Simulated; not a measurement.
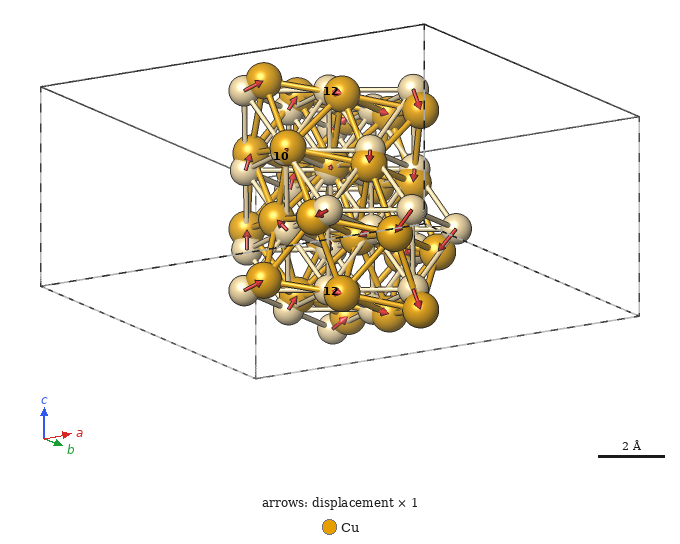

A relaxation of a wire of composition Cu. The starting structure is drawn faded, the final one solid; red arrows show the displacements, at their true length.

Style: ball-and-stick. Shown: the cell of the calculation, with the vacuum cut short, from a free direction.

Case: wire along [1 1 1], 21 atoms a period.

Method: DFT PBE, scalar-relativistic, plane waves, PAW. (plane-wave cutoff 420 eV; k-point mesh 1 × 1 × 9; occupations gaussian; smearing width 0.05 eV; no spin polarisation; cell relaxed at fixed a, b, alpha, beta, gamma; force threshold 0.02 eV/Å; at most 45 steps)

### What happened in the run?

The largest moves relative to the centre of the atoms, 0.91 Å, are those of Cu atoms. Along the periodic axis the drawn cell goes c 6.287 → 6.280 Å (−0.1 %). Some distances before and after: Cu–Cu 3.630 → 2.453 Å, Cu–Cu 3.630 → 2.526 Å, Cu–Cu 3.630 → 2.644 Å, Cu–Cu 2.567 → 3.534 Å. New near contacts form, among them: Cu–Cu (3.63 → 2.45 Å), Cu–Cu (3.63 → 2.53 Å), Cu–Cu (3.63 → 2.64 Å). Near contacts open, among them: Cu–Cu (2.57 → 3.44 Å), Cu–Cu (2.57 → 3.53 Å). Among the angles between lasting bonds that change: Cu–Cu–Cu 60.0° → 93.1°, Cu–Cu–Cu 60.0° → 92.4°, Cu–Cu–Cu 120.0° → 151.4°. After 9 accepted moves (10 points after the start) the energy has fallen by 1.165 eV per cell of the calculation. Largest force component: 0.91 eV/Å at the start, 0.018 eV/Å at the end. The SCF was repeated once at an unchanged geometry on a basis and grid sized afresh for the cell, which shifted the energy by 0.3 meV per cell of the calculation at most.

Cost: the PBE cell relaxation behind this (21 atoms in its input) took 20 min of wall time on 4 threads of Arm Neoverse V2, with a peak memory of 6 GiB. The command was `dft run input.yaml --threads 4 --pin off --max-ram 11264MiB --backend cpu --events-out ev --progress --plain --runs-dir out`. The host was shared, so the time is rough. The program was a development build.
